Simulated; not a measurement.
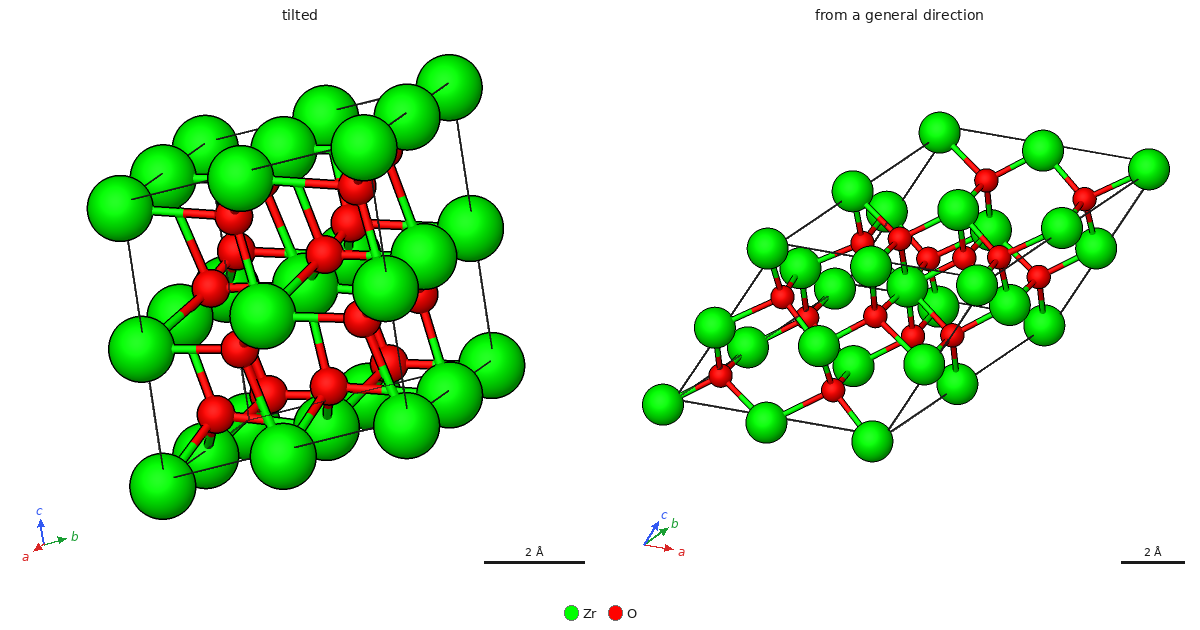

Crystal structure, ball-and-stick style, seen slightly off an axis and from a general direction. The supercell is drawn as a box. The host is ZrO2, in a cell of 24 sites, and the cell carries a charge of +1.

> Which defect is modelled here, and what are its neighbours?

An oxygen vacancy. Around the empty site lie five O and four Zr at about 2.2 to 2.4 Å.

Electronic-structure method: DFT PBE, scalar-relativistic, plane waves, PAW. Parameters: wavefunction cutoff 420 eV, Brillouin-zone sampling on a 2×2×2 mesh, Gaussian smearing of 0.01 eV, collinear spins.

> Does the defect leave unpaired spin?

Yes, a net moment of 1.0 μB per cell in this solution.

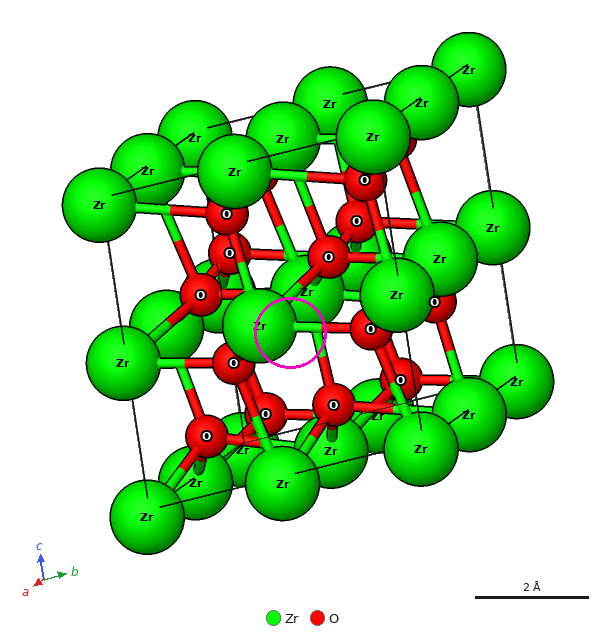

The same cell with a ring at the defect's site.

The atoms were relaxed in the host's cell with the program, DFT PBE, scalar-relativistic, plane waves, PAW.

Run time: the PBE relaxation behind this (23 atoms in its input) took 30 s of wall time on 4 threads of Arm Neoverse V1, with a peak memory of 1.2 GiB. The machine was shared, and the program was a development build.
